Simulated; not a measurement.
**MoN$_{2}$: one change and its effect**

System: MoN$_{2}$ (Cm, 6 atoms in the cell).
Method of the first run: DFT PBEsol, scalar-relativistic, plane waves, PAW, no spin polarisation.

The structure derives from a Materials Project entry. Text and figures count atoms from 1; the logs count them from 0 in places.

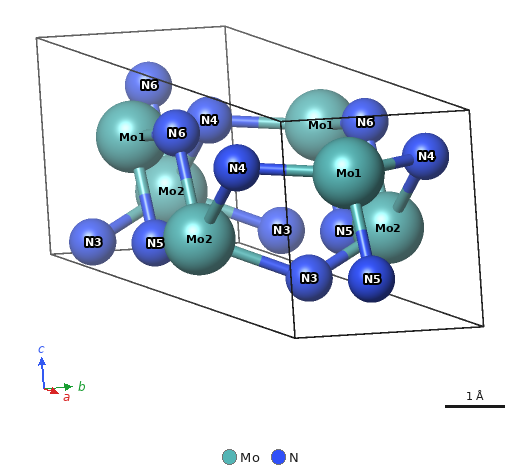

The input geometry (ball-and-stick view of the cell 2 times as large as that of the calculation, set on its symmetry axes, seen slightly off an axis; atoms are numbered from 1 in the order of the input).

## Input, the first run
```yaml
crystal:
  lattice:
    - [5.3561408333, -1.7518845925, 0.6796916802]
    - [5.3561408333, 1.7518845925, 0.6796916802]
    - [-1.0903625253, 0.0, 3.5544505717]
  atoms:
    - { symbol: Mo, position: [0.3735367717, 0.3735367717, 0.6871860311] }
    - { symbol: Mo, position: [0.6264632283, 0.6264632283, 0.3128139689] }
    - { symbol: "N", position: [0.1793186231, 0.1793186231, 0.1266770416] }
    - { symbol: "N", position: [0.8041433996, 0.8041433996, 0.7108453723] }
    - { symbol: "N", position: [0.440168659, 0.440168659, 0.2231490438] }
    - { symbol: "N", position: [0.559831341, 0.559831341, 0.7768509562] }
basis:
  ecutwfc: 420
kpoints:
  mp_grid: { grid: [14, 14, 14] }
hamiltonian:
  xc: pbesol
scf:
  occupations: { method: gaussian, width: 0.15 }
output:
  forces: true
  stress: true
  eigenvalues: true
```

Launched with:
```bash
dft run input.yaml --threads 1 --pin off --max-ram 2560MiB --backend cpu --events-out ev --progress --plain --runs-dir out
```

Hardware: 1 thread of AMD EPYC (Zen 5), 64 GiB of memory available, shared host.

## Output, shortened to warnings, some set-up lines, iterations and results (the first run)
```
Basis set: ecut = 420 eV, 1373 PW (Γ), exchange–correlation on 80×80×50 points (8 copies of the dense FFT grid, shifted against one another)
Symmetry: 2 space group operations
k-points: 744 of 2744 (time reversal used)
Initial density: superposition of atomic densities (neutral atoms: chi_scale 0, normalization atom), corrected by the library's trained network
[...]
SCF iter   1: F=—  HF=-11308.170535 eV  |F-HF|=—  |Δ(HF+E_count)|=         —  Δρ=1.32e-2  dr2=1.01e-1  ethr=1.77e-3  ⟨swp⟩=5.2  Hψ=89222  notcnv=0
SCF iter   2: F=—  HF=-11308.156118 eV  |F-HF|=—  |Δ(HF+E_count)|=   1.44e-2  Δρ=6.79e-3  dr2=1.64e-2  ethr=2.10e-4  ⟨swp⟩=1.0  Hψ=28315  notcnv=0  defer=2
SCF iter   3: F=—  HF=-11308.153906 eV  |F-HF|=—  |Δ(HF+E_count)|=   2.21e-3  Δρ=3.12e-3  dr2=6.23e-3  ethr=3.42e-5  ⟨swp⟩=2.0  Hψ=30195  notcnv=0  defer=2
SCF iter   4: F=—  HF=-11308.153214 eV  |F-HF|=—  |Δ(HF+E_count)|=   6.92e-4  Δρ=8.55e-4  dr2=8.77e-4  ethr=1.30e-5  ⟨swp⟩=2.0  Hψ=30033  notcnv=0  defer=2
SCF iter   5: F=—  HF=-11308.153253 eV  |F-HF|=—  |Δ(HF+E_count)|=   3.91e-5  Δρ=8.42e-4  dr2=7.13e-4  ethr=1.83e-6  ⟨swp⟩=2.0  Hψ=32627  notcnv=0  defer=2
SCF iter   6: F=—  HF=-11308.153192 eV  |F-HF|=—  |Δ(HF+E_count)|=   6.05e-5  Δρ=3.11e-4  dr2=1.07e-4  ethr=1.49e-6  ⟨swp⟩=2.0  Hψ=28598  notcnv=0  defer=2
SCF iter   7: F=—  HF=-11308.153192 eV  |F-HF|=—  |Δ(HF+E_count)|=   2.12e-7  Δρ=1.74e-4  dr2=3.30e-5  ethr=2.23e-7  ⟨swp⟩=2.0  Hψ=29670  notcnv=0  defer=2
SCF iter   8: F=—  HF=-11308.153190 eV  |F-HF|=—  |Δ(HF+E_count)|=   2.72e-6  Δρ=5.67e-5  dr2=3.09e-6  ethr=6.88e-8  ⟨swp⟩=2.0  Hψ=30381  notcnv=0  defer=2
SCF iter   9: F=—  HF=-11308.153190 eV  |F-HF|=—  |Δ(HF+E_count)|=   2.34e-8  Δρ=2.44e-5  dr2=6.24e-7  ethr=6.43e-9  ⟨swp⟩=2.2  Hψ=30096  notcnv=0  defer=2
SCF iter  10: F=—  HF=-11308.153190 eV  |F-HF|=—  |Δ(HF+E_count)|=   1.20e-8  Δρ=1.09e-5  dr2=1.30e-7  ethr=1.30e-9  ⟨swp⟩=2.0  Hψ=30330  notcnv=0  defer=2
SCF iter  11: F=-11308.153190 eV  HF=-11308.153190 eV  |F-HF|=2.26e-8  |Δ(HF+E_count)|=   8.72e-9  Δρ=6.72e-6  dr2=3.46e-8  ethr=2.08e-10  ⟨swp⟩=8.4  Hψ=83219  notcnv=0
SCF 1 converged in 11 iterations: F = -11308.153190 eV  dr2 = 3.46e-8
SCF converged after 11 iterations
Free energy (F): -11308.153190 eV
Harris-Foulkes:  -11308.153190 eV  (|F-HF|=2.26e-8)
Internal energy: -11308.147660 eV  (E = F + TS)
E sigma→0 (E₀):  -11308.150425 eV
Entropy (-TS):   -0.005529 eV (-0.922 meV/atom)
Fermi energy:    12.099058 eV
--- Per-component energies (eV) ---
  E_band       = -296.521948
  E_kinetic    = 1389.444825
  E_local      = -3082.941293  (includes V_loc(G=0)·N_el)
  E_nonlocal   = 469.267629
  E_hartree    = 1021.896393
  E_xc         = -597.652151
  E_vxc        = -753.960732  (∫ρ·V_xc dr)
  E_paw        = -6773.658161  (= ΣΔE_a)
  E_vpaw       = -362.123219  (= ΣTr[D̂ρ^β])
  E_aug_tail   = 0.000367  (compensation charges beyond the density's cutoff)
  E_ewald      = -3735.036262
  E_core_change = 0.530994  (= ΣΔE_core)
  E_smearing   = -0.005529  (= −TS)
  E_closure    = -0.000000  (closes the sum)
  Σ components = -11308.153190   (vs F -11308.153190, Δ=0.00e0)
--- Forces (eV/Å), atoms counted from 1 ---
  atom   1  Mo    -0.29017477     0.00000000     0.41704820
  atom   2  Mo     1.03224888     0.00000000    -0.34187874
  atom   3  N     -0.40160344     0.00000000     3.06817756
  atom   4  N     -0.24876012     0.00000000    -1.59115093
  atom   5  N      0.15797508     0.00000000     0.02113864
  atom   6  N     -0.24968141     0.00000000    -1.57331894
  max |Σ_I F_I| component: 1.58e-5 eV/Å
--- Stress (GPa, compression-positive) ---
       -5.884973       0.000000       3.630952
        0.000000      -9.487106       0.000000
        3.630952       0.000000      -2.882209
  P = ⅓ Tr σ = -6.0848 GPa (-60.848 kbar)
```

The second run used a changed input.

## The two runs side by side

| quantity | the first run | the second run |
| --- | --- | --- |
| outcome | converged | converged |
| free energy per atom (eV) | −1884.6922 | −1884.8363 |
| energy per atom, smearing taken to zero (eV) | −1884.6917 | −1884.8360 |
| gap on the mesh (eV) | 0.00 | 0.00 |
| pressure (GPa) | −6.08 | 1.96 |
| largest force (eV/Å) | 3.094 | 1.230 |
| SCF iterations | 11 | 10 |
| irreducible k-points | 744 | 744 |
| plane waves at Γ | 1373 | 1373 |
| wall time (shared host) | 57 s | 56 s |

Which change of the input explains these differences?

The change (lines with − go, lines with + come):
```diff
-    - { symbol: "N", position: [0.1793186231, 0.1793186231, 0.1266770416] }
+    - { symbol: "N", position: [0.1999910947, 0.1999910947, 0.3297740242] }
```

With the same functional and potentials, the second run lies 144.1 meV per atom lower. The pressure goes from −6.08 to 1.96 GPa. The largest force goes from 3.094 to 1.230 eV/Å. The SCF takes 10 iterations against 11.

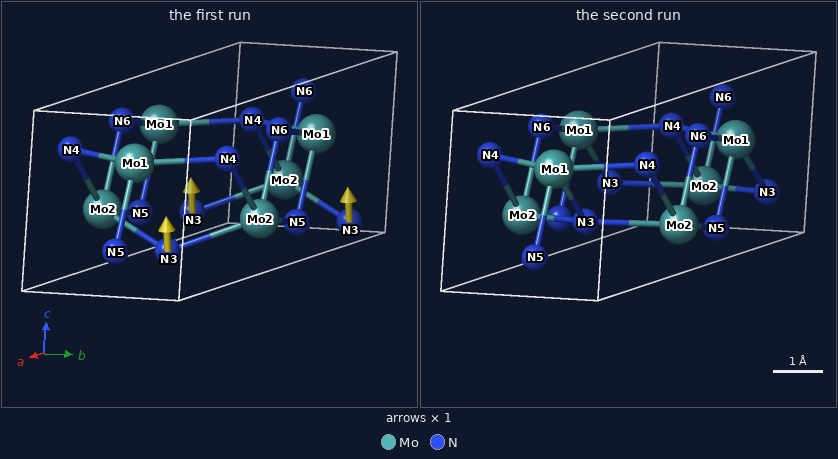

The two input geometries at one scale (ball-and-stick view of the cell 2 times as large as that of the calculation, set on its symmetry axes, seen slightly off an axis). The yellow arrows on the first give the shifts of the atoms relative to the cell, at true length. The largest move is that of N3, 0.75 Å. Mo stays in place. The cell doesn't change. Among the contacts that change: Mo1–N3 2.693 → 2.104 Å, Mo2–N3 2.002 → 1.920 Å.

## Output, shortened to warnings, some set-up lines, iterations and results (the second run)
```
Basis set: ecut = 420 eV, 1373 PW (Γ), exchange–correlation on 80×80×50 points (8 copies of the dense FFT grid, shifted against one another)
Symmetry: 2 space group operations
k-points: 744 of 2744 (time reversal used)
Initial density: superposition of atomic densities (neutral atoms: chi_scale 0, normalization atom), corrected by the library's trained network
[...]
SCF iter   1: F=—  HF=-11309.032741 eV  |F-HF|=—  |Δ(HF+E_count)|=         —  Δρ=1.28e-2  dr2=8.61e-2  ethr=1.77e-3  ⟨swp⟩=5.3  Hψ=89262  notcnv=0
SCF iter   2: F=—  HF=-11309.021098 eV  |F-HF|=—  |Δ(HF+E_count)|=   1.16e-2  Δρ=6.73e-3  dr2=1.74e-2  ethr=1.79e-4  ⟨swp⟩=1.0  Hψ=28272  notcnv=0
SCF iter   3: F=—  HF=-11309.018706 eV  |F-HF|=—  |Δ(HF+E_count)|=   2.39e-3  Δρ=2.44e-3  dr2=7.12e-3  ethr=3.63e-5  ⟨swp⟩=2.0  Hψ=31937  notcnv=0
SCF iter   4: F=—  HF=-11309.017961 eV  |F-HF|=—  |Δ(HF+E_count)|=   7.45e-4  Δρ=8.19e-4  dr2=8.46e-4  ethr=1.48e-5  ⟨swp⟩=2.2  Hψ=28266  notcnv=0
SCF iter   5: F=—  HF=-11309.018131 eV  |F-HF|=—  |Δ(HF+E_count)|=   1.70e-4  Δρ=1.14e-3  dr2=1.14e-3  ethr=1.76e-6  ⟨swp⟩=2.0  Hψ=33153  notcnv=0
SCF iter   6: F=—  HF=-11309.017985 eV  |F-HF|=—  |Δ(HF+E_count)|=   1.46e-4  Δρ=2.39e-4  dr2=5.57e-5  ethr=1.76e-6  ⟨swp⟩=2.0  Hψ=28404  notcnv=0
SCF iter   7: F=—  HF=-11309.018006 eV  |F-HF|=—  |Δ(HF+E_count)|=   2.06e-5  Δρ=1.38e-4  dr2=1.71e-5  ethr=1.16e-7  ⟨swp⟩=2.0  Hψ=30525  notcnv=0
SCF iter   8: F=—  HF=-11309.018004 eV  |F-HF|=—  |Δ(HF+E_count)|=   1.21e-6  Δρ=6.32e-5  dr2=3.66e-6  ethr=3.56e-8  ⟨swp⟩=2.0  Hψ=30082  notcnv=0
SCF iter   9: F=—  HF=-11309.018004 eV  |F-HF|=—  |Δ(HF+E_count)|=   3.65e-7  Δρ=2.51e-5  dr2=5.90e-7  ethr=7.63e-9  ⟨swp⟩=2.0  Hψ=30202  notcnv=0
SCF iter  10: F=-11309.018004 eV  HF=-11309.018004 eV  |F-HF|=2.25e-8  |Δ(HF+E_count)|=   1.10e-8  Δρ=6.19e-6  dr2=5.19e-8  ethr=2.08e-10  ⟨swp⟩=7.2  Hψ=94349  notcnv=0
SCF 1 converged in 10 iterations: F = -11309.018004 eV  dr2 = 5.19e-8
SCF converged after 10 iterations
Free energy (F): -11309.018004 eV
Harris-Foulkes:  -11309.018004 eV  (|F-HF|=2.25e-8)
Internal energy: -11309.013736 eV  (E = F + TS)
E sigma→0 (E₀):  -11309.015870 eV
Entropy (-TS):   -0.004268 eV (-0.711 meV/atom)
Fermi energy:    11.957825 eV
--- Per-component energies (eV) ---
  E_band       = -302.452647
  E_kinetic    = 1397.319278
  E_local      = -3211.696526  (includes V_loc(G=0)·N_el)
  E_nonlocal   = 469.043898
  E_hartree    = 1081.357445
  E_xc         = -599.646610
  E_vxc        = -756.598706  (∫ρ·V_xc dr)
  E_paw        = -6774.578877  (= ΣΔE_a)
  E_vpaw       = -363.234076  (= ΣTr[D̂ρ^β])
  E_aug_tail   = 0.000370  (compensation charges beyond the density's cutoff)
  E_ewald      = -3671.343707
  E_core_change = 0.530994  (= ΣΔE_core)
  E_smearing   = -0.004268  (= −TS)
  E_closure    = -0.000000  (closes the sum)
  Σ components = -11309.018004   (vs F -11309.018004, Δ=0.00e0)
--- Forces (eV/Å), atoms counted from 1 ---
  atom   1  Mo     0.17772160     0.00000000     0.40823365
  atom   2  Mo     0.06561166     0.00000000     0.00063896
  atom   3  N     -0.53874146     0.00000000    -1.10615893
  atom   4  N      0.13071926     0.00000000     0.35634237
  atom   5  N     -0.08545447     0.00000000    -0.06675782
  atom   6  N      0.25011248     0.00000000     0.40770558
  max |Σ_I F_I| component: 3.09e-5 eV/Å
--- Stress (GPa, compression-positive) ---
        2.659222       0.000000       0.930925
        0.000000       1.734807       0.000000
        0.930925       0.000000       1.489010
  P = ⅓ Tr σ = 1.9610 GPa (19.610 kbar)
```
